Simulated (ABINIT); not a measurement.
## Geometry relaxation, with input and output: BN (part 2 of 2)

Continued. System: BN (Fmm2, 2 atoms in the cell). Method: Kohn-Sham DFT of a periodic cell, PBE, JTH PAW PBE v2.0, no spin polarisation (ABINIT 10.8.3); cutoff 707.5 eV, 8×8×8 k-mesh, fermi-dirac of 0.05 eV. The structure derives from a Materials Project entry. The geometry was changed: uniaxial strain of 1 %.

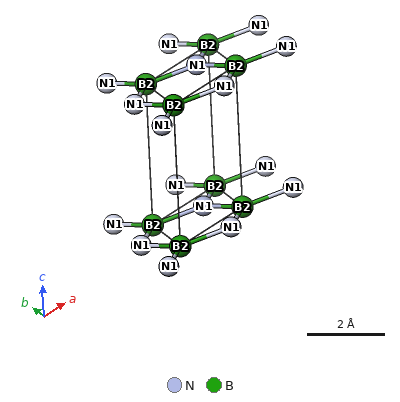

**Figure 1.** The geometry at step 1 of the log (ball-and-stick view of the reduced cell, seen slightly off an axis; neighbours outside the cell are drawn fainter; atoms are numbered from 1 in the order of the input).

### What the program printed, continued
```
--- !ResultsGS
iteration_state: {dtset: 1, itime: 2, icycle: 1, }
comment   : Summary of ground state results
lattice_vectors:
- [  0.0000000,   6.6051896,   4.1342524, ]
- [  2.3652419,   0.0000000,   4.1342524, ]
- [  2.3652419,   6.6051896,   0.0000000, ]
lattice_lengths: [   7.79234,    4.76303,    7.01590, ]
lattice_angles: [ 80.363,  37.058,  62.580, ] # degrees, (23, 13, 12)
lattice_volume:   1.2917778E+02
convergence: {deltae:  2.511E-11, res2:  4.101E-11, residm:  1.775E-05, diffor: null, }
etotal    :  -1.29834376E+01
entropy   :   0.00000000E+00
fermie    :   1.51966437E-01
cartesian_stress_tensor: # hartree/bohr^3
- [ -8.16878862E-05,   0.00000000E+00,   0.00000000E+00, ]
- [  0.00000000E+00,  -6.47594879E-05,   0.00000000E+00, ]
- [  0.00000000E+00,   0.00000000E+00,   1.39824494E-04, ]
pressure_GPa:   6.4951E-02
xred      :
- [  6.6690E-01,   6.6690E-01,   3.3310E-01,  N]
- [ -1.9705E-04,  -1.9705E-04,   1.0002E+00,  B]
cartesian_forces: # hartree/bohr
- [ -3.07964895E-22,  -3.18885241E-21,   3.70174723E-04, ]
- [  3.07964895E-22,   3.18885241E-21,  -3.70174723E-04, ]
force_length_stats: {min:   3.70174723E-04, max:   3.70174723E-04, mean:   3.70174723E-04, }
...

 Integrated electronic density in atomic spheres:
 ------------------------------------------------
 Atom  Sphere_radius  Integrated_density
    1        1.20497          2.70876925
    2        1.70617          2.20517083

---OUTPUT-----------------------------------------------------------------------

 Cartesian coordinates (xcart) [bohr]
  2.36524187780000E+00  6.60518963780000E+00  5.51424134967684E+00
  2.36524187780000E+00  6.60518963780000E+00 -1.62928667683365E-03
 Reduced coordinates (xred)
  6.66897037323088E-01  6.66897037323088E-01  3.33102962676912E-01
 -1.97047316000090E-04 -1.97047316000021E-04  1.00019704731600E+00
 Cartesian forces (fcart) [Ha/bohr]; max,rms= 3.70175E-04 2.13720E-04 (free atoms)
 -3.07964895278864E-22 -3.18885241085701E-21  3.70174723336558E-04
  3.07964895278864E-22  3.18885241085701E-21 -3.70174723336558E-04
 Gradient of E wrt nuclear positions in reduced coordinates (gred)
 -1.53039573711491E-03 -1.53039573711491E-03  2.17913863678721E-20
  1.53039573711491E-03  1.53039573711491E-03 -2.17913863678721E-20
 Total energy (etotal) [Ha]= -1.29834375772288E+01

 Difference of energy with previous step (new-old):
           Absolute (Ha)=-4.88318E-06
           Relative     =-3.76109E-07

--- Iteration: ( 3/60) Internal Cycle: (1/1)
--------------------------------------------------------------------------------

---SELF-CONSISTENT-FIELD CONVERGENCE--------------------------------------------

--- !BeginCycle
iteration_state: {dtset: 1, itime: 3, icycle: 1, }
solver: {iscf: 17, nstep: 100, nline: 4, wfoptalg: 10, }
tolerances: {tolvrs: 1.00E-09, }
...

     iter   Etot(hartree)      deltaE(h)  residm     nres2
 ETOT  1  -12.983437955594    -1.298E+01 1.213E-05 5.495E-04
 ETOT  2  -12.983437731091     2.245E-07 9.653E-06 2.837E-05
 ETOT  3  -12.983437736100    -5.008E-09 1.870E-05 1.992E-06
 ETOT  4  -12.983437739990    -3.891E-09 7.544E-06 2.584E-07
 ETOT  5  -12.983437743581    -3.591E-09 1.449E-05 9.276E-08
 ETOT  6  -12.983437743575     6.601E-12 5.820E-06 2.722E-09
 ETOT  7  -12.983437744017    -4.422E-10 1.112E-05 1.265E-09
 ETOT  8  -12.983437743993     2.423E-11 4.445E-06 1.607E-10

 At SCF step    8       nres2   =  1.61E-10 < tolvrs=  1.00E-09 =>converged.

 Cartesian components of stress tensor (hartree/bohr^3)
  sigma(1 1)= -8.00486872E-05  sigma(3 2)=  0.00000000E+00
  sigma(2 2)= -6.47719722E-05  sigma(3 1)=  0.00000000E+00
  sigma(3 3)=  1.38395310E-04  sigma(2 1)=  0.00000000E+00

--- !ResultsGS
iteration_state: {dtset: 1, itime: 3, icycle: 1, }
comment   : Summary of ground state results
lattice_vectors:
- [  0.0000000,   6.6051896,   4.1342524, ]
- [  2.3652419,   0.0000000,   4.1342524, ]
- [  2.3652419,   6.6051896,   0.0000000, ]
lattice_lengths: [   7.79234,    4.76303,    7.01590, ]
lattice_angles: [ 80.363,  37.058,  62.580, ] # degrees, (23, 13, 12)
lattice_volume:   1.2917778E+02
convergence: {deltae:  2.423E-11, res2:  1.607E-10, residm:  4.445E-06, diffor: null, }
etotal    :  -1.29834377E+01
entropy   :   0.00000000E+00
fermie    :   1.51991569E-01
cartesian_stress_tensor: # hartree/bohr^3
- [ -8.00486872E-05,   0.00000000E+00,   0.00000000E+00, ]
- [  0.00000000E+00,  -6.47719722E-05,   0.00000000E+00, ]
- [  0.00000000E+00,   0.00000000E+00,   1.38395310E-04, ]
pressure_GPa:   6.3013E-02
xred      :
- [  6.6695E-01,   6.6695E-01,   3.3305E-01,  N]
- [ -2.5179E-04,  -2.5179E-04,   1.0003E+00,  B]
cartesian_forces: # hartree/bohr
- [ -5.36701196E-22,  -7.51577853E-23,  -1.86286121E-06, ]
- [  5.36701196E-22,   7.51577853E-23,   1.86286121E-06, ]
force_length_stats: {min:   1.86286121E-06, max:   1.86286121E-06, mean:   1.86286121E-06, }
...

 Integrated electronic density in atomic spheres:
 ------------------------------------------------
 Atom  Sphere_radius  Integrated_density
    1        1.20497          2.70697979
    2        1.70617          2.20515939

---OUTPUT-----------------------------------------------------------------------

 Cartesian coordinates (xcart) [bohr]
  2.36524187780000E+00  6.60518963780000E+00  5.51469400388020E+00
  2.36524187780000E+00  6.60518963780000E+00 -2.08194088019653E-03
 Reduced coordinates (xred)
  6.66951781707313E-01  6.66951781707313E-01  3.33048218292687E-01
 -2.51791700224810E-04 -2.51791700224741E-04  1.00025179170022E+00
 Cartesian forces (fcart) [Ha/bohr]; max,rms= 1.86286E-06 1.07552E-06 (free atoms)
 -5.36701196416807E-22 -7.51577853103544E-23 -1.86286121161478E-06
  5.36701196416807E-22  7.51577853103544E-23  1.86286121161478E-06
 Gradient of E wrt nuclear positions in reduced coordinates (gred)
  7.70153842865156E-06  7.70153842865156E-06  1.76585957036235E-21
 -7.70153842865156E-06 -7.70153842865156E-06 -1.76585957036235E-21
 Total energy (etotal) [Ha]= -1.29834377439926E+01

 Difference of energy with previous step (new-old):
           Absolute (Ha)=-1.66764E-07
           Relative     =-1.28443E-08

 At Broyd/MD step   3, gradients are converged :
  max grad (force/stress) = 1.8629E-06 < tolmxf= 2.0000E-04 ha/bohr (free atoms)

================================================================================

 ----iterations are completed or convergence reached----

 Mean square residual over all n,k,spin=   59.325E-10; max=  44.450E-07
 reduced coordinates (array xred) for    2 atoms
       0.666951781707      0.666951781707      0.333048218293
      -0.000251791700     -0.000251791700      1.000251791700
 rms dE/dt=  3.8016E-05; max dE/dt=  0.0000E+00; dE/dt below (all hartree)
    1      -0.000038217221     -0.000038217221      0.000000000000
    2      -0.000053620298     -0.000053620298      0.000000000000

 cartesian coordinates (angstrom) at end:
    1      1.25163209915606     3.49531582764514     2.91825038997705
    2      1.25163209915606     3.49531582764514    -0.00110171566750

 cartesian forces (hartree/bohr) at end:
    1     -0.00000000000000    -0.00000000000000    -0.00000186286121
    2      0.00000000000000     0.00000000000000     0.00000186286121
 frms,max,avg= 1.0755234E-06 1.8628612E-06   0.000E+00  0.000E+00  1.111E-05 h/b

 cartesian forces (eV/Angstrom) at end:
    1     -0.00000000000000    -0.00000000000000    -0.00009579217499
    2      0.00000000000000     0.00000000000000     0.00009579217499
 frms,max,avg= 5.5305638E-05 9.5792175E-05   0.000E+00  0.000E+00  5.711E-04 e/A
 length scales=  1.000000000000  1.000000000000  1.000000000000 bohr
              =  0.529177210544  0.529177210544  0.529177210544 angstroms
 Fermi (or HOMO) energy (hartree) =   0.15199   Average Vxc (hartree)=  -0.35660
 Eigenvalues (hartree) for nkpt=  95  k points:
 kpt#   1, nband=  8, wtk=  0.00195, kpt=  0.0000  0.0000  0.0000 (reduced coord)
  -0.55433   -0.06256    0.04480    0.04904    0.27819    0.51461    0.52228    0.56953
      occupation numbers for kpt#   1
   2.00000    2.00000    2.00000    2.00000    0.00000    0.00000    0.00000    0.00000
 prteigrs : prtvol=0 or 1, do not print more k-points.

 Fermi (or HOMO) energy (eV) =   4.13590   Average Vxc (eV)=  -9.70364
 Eigenvalues (   eV  ) for nkpt=  95  k points:
 kpt#   1, nband=  8, wtk=  0.00195, kpt=  0.0000  0.0000  0.0000 (reduced coord)
 -15.08421   -1.70227    1.21911    1.33450    7.56987   14.00313   14.21194   15.49770
 prteigrs : prtvol=0 or 1, do not print more k-points.

--- !EnergyTerms
iteration_state     : {dtset: 1, itime: 3, icycle: 1, }
comment             : Components of total free energy in Hartree
kinetic             :  7.84888233319510E+00
hartree             :  4.50394935873605E+00
xc                  : -3.86601888616696E+00
Ewald energy        : -8.62351168651455E+00
psp_core            :  4.51374909319796E-01
local_psp           : -1.47069356275352E+01
PAW spherical_terms :  1.40882342009187E+00
internal            : -1.29834361788739E+01
'-kT*entropy'       :  4.81371797072337E-16
total_energy        : -1.29834361788739E+01
total_energy_eV     : -3.53297296663381E+02
...

--- !EnergyTermsDC
iteration_state     : {dtset: 1, itime: 3, icycle: 1, }
comment             : '"Double-counting" decomposition of free energy'
band_energy         : -1.32052411313559E+00
Ewald energy        : -8.62351168651455E+00
psp_core            :  4.51374909319796E-01
xc_dc               : -3.72763220882677E+00
PAW spherical_terms :  2.36855355164541E-01
internal            : -1.29834377439926E+01
'-kT*entropy'       :  4.81371797072337E-16
total_energy_dc     : -1.29834377439926E+01
total_energy_dc_eV  : -3.53297339252430E+02
...

--- !EnergyTermsWithPAWCore
iteration_state     : {dtset: 1, itime: 3, icycle: 1, }
comment             : 'Components of total free energy, including PAW core contributions'
Total energy        : -7.97021900985243E+01
Total energy DC     : -7.97021916636430E+01
Total energy (eV)   : -2.16880707942155E+03
Total energy DC (eV): -2.16880712201060E+03
...

 rms coord change=  3.0044E-04   atom, delta coord (reduced):
     1        0.000300441705      0.000300441705     -0.000300441705
     2       -0.000300441705     -0.000300441705      0.000300441705

 Cartesian components of stress tensor (hartree/bohr^3)
  sigma(1 1)= -8.00486872E-05  sigma(3 2)=  0.00000000E+00
  sigma(2 2)= -6.47719722E-05  sigma(3 1)=  0.00000000E+00
  sigma(3 3)=  1.38395310E-04  sigma(2 1)=  0.00000000E+00

-Cartesian components of stress tensor (GPa)         [Pressure=  6.3013E-02 GPa]
- sigma(1 1)= -2.35511369E+00  sigma(3 2)=  0.00000000E+00
- sigma(2 2)= -1.90565721E+00  sigma(3 1)=  0.00000000E+00
- sigma(3 3)=  4.07173060E+00  sigma(2 1)=  0.00000000E+00

== END DATASET(S) ==============================================================
================================================================================

 -outvars: echo values of variables after computation  --------
            acell      1.0000000000E+00  1.0000000000E+00  1.0000000000E+00 Bohr
           etotal     -1.2983437744E+01
            fcart     -5.3670119642E-22 -7.5157785310E-23 -1.8628612116E-06
                       5.3670119642E-22  7.5157785310E-23  1.8628612116E-06
            rprim      0.0000000000E+00  6.6051896378E+00  4.1342523966E+00
                       2.3652418778E+00  0.0000000000E+00  4.1342523966E+00
                       2.3652418778E+00  6.6051896378E+00  0.0000000000E+00
           strten     -8.0048687172E-05 -6.4771972193E-05  1.3839530998E-04
                       0.0000000000E+00  0.0000000000E+00  0.0000000000E+00
           xangst      1.2516320992E+00  3.4953158276E+00  2.9182503900E+00
                       1.2516320992E+00  3.4953158276E+00 -1.1017156675E-03
             xred      6.6695178171E-01  6.6695178171E-01  3.3304821829E-01
                      -2.5179170022E-04 -2.5179170022E-04  1.0002517917E+00
 Calculation completed.
```

### Trajectory as extended XYZ (Å, eV, eV/Å), 3 frames, from step=0 to step=2
```
2
Lattice="0.0000 3.4953 2.1878 1.2516 0.0000 2.1878 1.2516 3.4953 0.0000" Properties=species:S:1:pos:R:3:forces:R:3 step=0 energy=-353.29720
N     1.2516    3.4953    2.9169    0.0000   0.0000   0.1045
B     1.2516    3.4953    0.0002    0.0000   0.0000  -0.1045
2
Lattice="0.0000 3.4953 2.1878 1.2516 0.0000 2.1878 1.2516 3.4953 0.0000" Properties=species:S:1:pos:R:3:forces:R:3 step=1 energy=-353.29733
N     1.2516    3.4953    2.9180    0.0000   0.0000   0.0190
B     1.2516    3.4953   -0.0009    0.0000   0.0000  -0.0190
2
Lattice="0.0000 3.4953 2.1878 1.2516 0.0000 2.1878 1.2516 3.4953 0.0000" Properties=species:S:1:pos:R:3:forces:R:3 step=2 energy=-353.29734
N     1.2516    3.4953    2.9183    0.0000   0.0000  -0.0001
B     1.2516    3.4953   -0.0011    0.0000   0.0000   0.0001
```

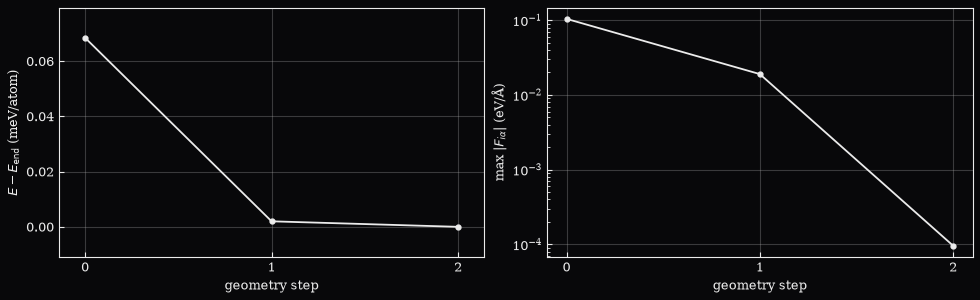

**Figure 2.** Progress of the relaxation, step by step (steps are counted from 0). Over 2 geometry steps the energy falls by 0.1 meV per atom. The largest force component goes from 0.1 to under 0.0001 eV/Å. The atoms keep their places (all moves are under 0.005 Å). The cell doesn't change. The space group stays Fmm2 (No. 42).

The run was set up as follows.

### Input
```
# Pseudopotentials
pp_dirpath "./"
pseudos "N.GGA_PBE-JTH.xml, B.GGA_PBE-JTH.xml"

# Structure
acell 3*1.0
rprim
     0.0000000000     6.6051896378     4.1342523966
     2.3652418778     0.0000000000     4.1342523966
     2.3652418778     6.6051896378     0.0000000000
ntypat 2
znucl 7 5
natom 2
typat 1 2
xcart
     2.3652418778     6.6051896378     5.5122098002
     2.3652418778     6.6051896378     0.0004022628
chkprim 0
chksymtnons 0
tolsym 1.0e-6

# Plane-wave basis
ecut 26.0
pawecutdg 48.0
pawxcdev 0
pawovlp -1

# k points
kptopt 1
ngkpt 8 8 8
nshiftk 1
shiftk 0.0 0.0 0.0

# Exchange and correlation
ixc 11

# Bands and occupations
nband 8
occopt 3
tsmear 0.05 eV

# SCF cycle
nstep 100
tolvrs 1.0e-9

# Output
iomode 3
prtwf 0
prtden 0
prteig 0
prtebands 0
enunit 2

# Relaxation
ionmov 2
ntime 60
tolmxf 0.0002
```

Launched with:
```bash
abinit run.abi > log 2>&1
```

### Key numbers

```json
{"quantity": "outcome", "value": "converged"}
{"quantity": "space group (tolerance 0.01 Å)", "value": "Fmm2 (42)"}
{"quantity": "electrons treated", "value": "8"}
{"quantity": "free energy", "value": "−353.2973 eV"}
{"quantity": "Fermi energy", "value": "4.136 eV"}
{"quantity": "gap on the k-point mesh", "value": "3.75 eV"}
{"quantity": "pressure", "value": "0.06 GPa"}
{"quantity": "final volume", "value": "19.14 Å³"}
{"quantity": "largest force (length of the vector) at the end", "value": "under 0.001 eV/Å"}
{"quantity": "final cell", "value": "a = 4.124 Å, b = 2.520 Å, c = 3.713 Å, α = 80.36°, β = 37.06°, γ = 62.58°"}
{"quantity": "hardware", "value": "1 thread of Arm Neoverse V1, 24 GiB of memory available, shared host"}
```
